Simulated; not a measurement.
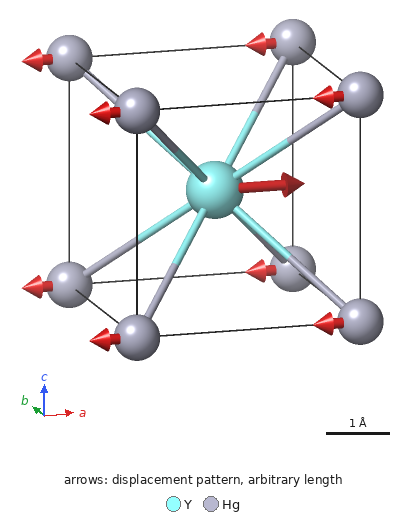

One vibrational mode of a crystal of YHg at the zone centre. Displacements are drawn as red arrows; their common scale and sign are arbitrary. The picture is a ball-and-stick view of the cell of the calculation, seen slightly off an axis.

Method: DFT PBE, scalar-relativistic, plane waves, PAW.

Input
```yaml
crystal:
  lattice:
    - [3.7270940882, 0.0, 0.0]
    - [0.0, 3.7270940882, 0.0]
    - [0.0, 0.0, 3.7270940882]
  atoms:
    - { symbol: "Y", position: [0.5, 0.5, 0.5] }
    - { symbol: Hg, position: [0.0, 0.0, 0.0] }
basis:
  ecutwfc: 420
kpoints:
  mp_grid: { grid: [12, 12, 12] }
hamiltonian:
  xc: pbe
scf:
  occupations: { method: fermi_dirac, width: 0.15 }
output:
  eigenvalues: true
phonons:
  method: dfpt
  eigenvectors: true
```

The frequencies depend somewhat on the k-mesh and the smearing.

**Give the symmetry, activity and frequency of this mode.**

This is the T₁u mode (triply degenerate; one member of the set is drawn) at 2.83 THz, the only optical level, infrared-active by symmetry. The Y sublattice moves against the Hg sublattice, along a; the kinetic energy is shared as Y 69 %, Hg 31 %. The crystal is a metal, so free carriers screen the infrared response.

Time and hardware: the PBE phonon run behind this took 65 s of wall time on one thread (processor not recorded). The program was a development build.
